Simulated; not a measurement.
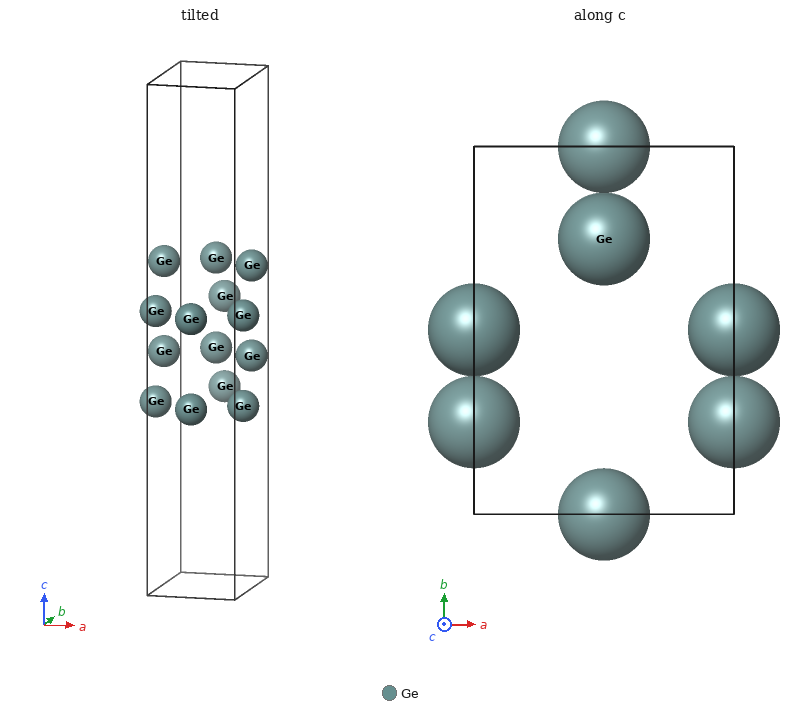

Crystal structure, spheres-only style, seen slightly off an axis and along the c axis. One simulation cell is framed, with atoms on its boundary repeated. Cell: a = 4.013 Å, b = 5.676 Å, c = 23.020 Å, α = 90.00°, β = 90.00°, γ = 90.00°.

The element is germanium. The cell holds eight atoms.

Its origin is a structure based on an entry of the Crystallography Open Database, from which, or from its relaxed cell, a slab was cut. The atoms were relaxed in a fixed cell with DFT PBEsol, scalar-relativistic, plane waves, PAW, but for four held in place.

Timing: a run of the PBEsol relaxation behind this needed 93 s (wall time) on 2 threads of Intel Xeon Platinum 8259CL (Skylake/Cascade Lake). Shared host; development build.
